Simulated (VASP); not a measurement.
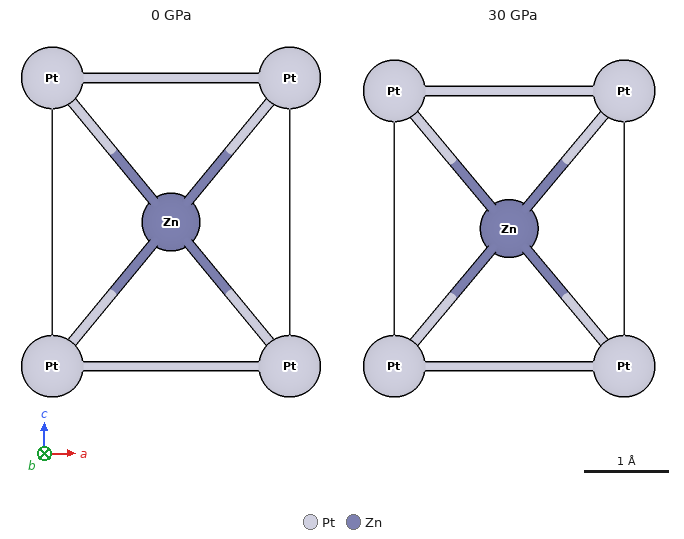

Solid ZnPt (set up in P4/mmm), relaxed (cell and atoms) at several target pressures. The picture shows the first and the last member. The picture is a ball-and-stick view of the cell of the calculation, seen along the b axis.

Computed with VASP 6.6.1: PBEsol, VASP PAW PBE potentials, recommended. Set-up: plane-wave cutoff 600 eV; k-point mesh 9 × 9 × 8; occupations fermi-dirac; smearing width 0.05 eV; no spin polarisation.

```csv
pressure (GPa),volume (Å³/atom),a (Å),c (Å)
0,13.990,2.845,3.456
2,13.858,2.837,3.443
5,?,?,?
10,13.390,2.808,3.395
20,12.916,2.779,3.344
30,12.521,2.754,3.301
```

One row is withheld. What does the calculation give there?

Answer. Murnaghan's form V = V₀(1 + B′P/B₀)^(−1/B′), with V₀ = 13.990 Å³ from the row at zero pressure, fits the other rows with B₀ = 206 GPa and B′ = 4.73 (largest miss 0.002 Å³). At 5 GPa it gives 13.990 × (1 + 4.73 × 5/206)^(−1/4.73) = 13.672 Å³ per atom. The calculation gives 13.668 Å³/atom (a = 2.826 Å, c = 3.423 Å). The estimate is 0.004 Å³/atom too high. From the first member to the last: Pt–Zn 2.652 → 2.553 Å, Pt–Pt 2.845 → 2.754 Å, Zn–Zn 2.845 → 2.754 Å.

The whole series:

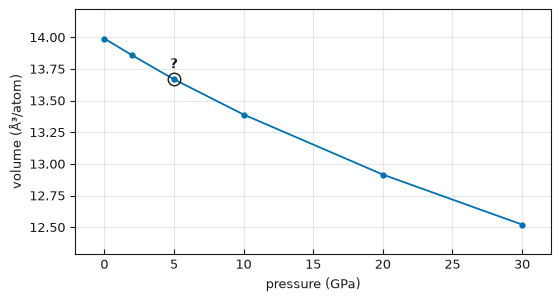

Cost: 6 timed runs behind this (PBEsol cell relaxation; inputs of 2 atoms) took 44 s to 4.1 min of wall time each (median 69 s), on one MPI rank of Intel Xeon 6975P-C (Granite Rapids). Launch command: `mpirun -np 1 vasp_std > vasp.out`. The hosts were shared with other jobs.
